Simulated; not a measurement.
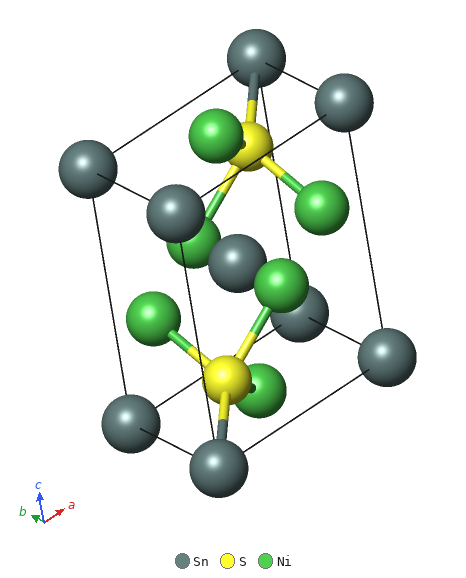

Ball-and-stick drawing of the structure, looking slightly off an axis. The lines enclose the simulation cell; boundary atoms appear with their images.

```
CELL_PARAMETERS angstrom
5.34034 0.00000 0.00000
2.61509 4.65623 0.00000
2.61509 1.53059 4.39748
ATOMIC_POSITIONS crystal
Sn 0.50000 0.50000 0.50000
S 0.21500 0.21500 0.21500
S 0.78500 0.78500 0.78500
Sn 0.00000 0.00000 0.00000
Ni 0.00000 0.50000 0.50000
Ni 0.50000 0.00000 0.50000
Ni 0.50000 0.50000 0.00000
```

Theory: DFT, PAW plane waves, r2SCAN. Numerical settings: a 500 eV plane-wave basis, a 5×5×5 grid in reciprocal space, Fermi-Dirac smearing of 0.015 eV, collinear spins.

### What net charge does each kind of atom have (Bader)?

Ni +0.07 e; Sn +0.69 e; S -0.79 e.

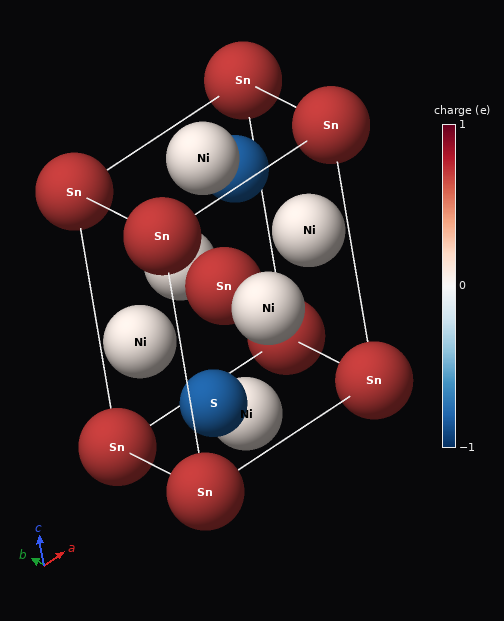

The atoms coloured by those charges.

Where the cell comes from: a structure as deposited in the Crystallography Open Database, scaled to 96.5 % of the listed volume. No relaxation was applied. A calculation with the program used it as input.

Timing: the run behind this (7 atoms in its input) needed 4.4 min on one thread (processor not recorded). The program was a development build.
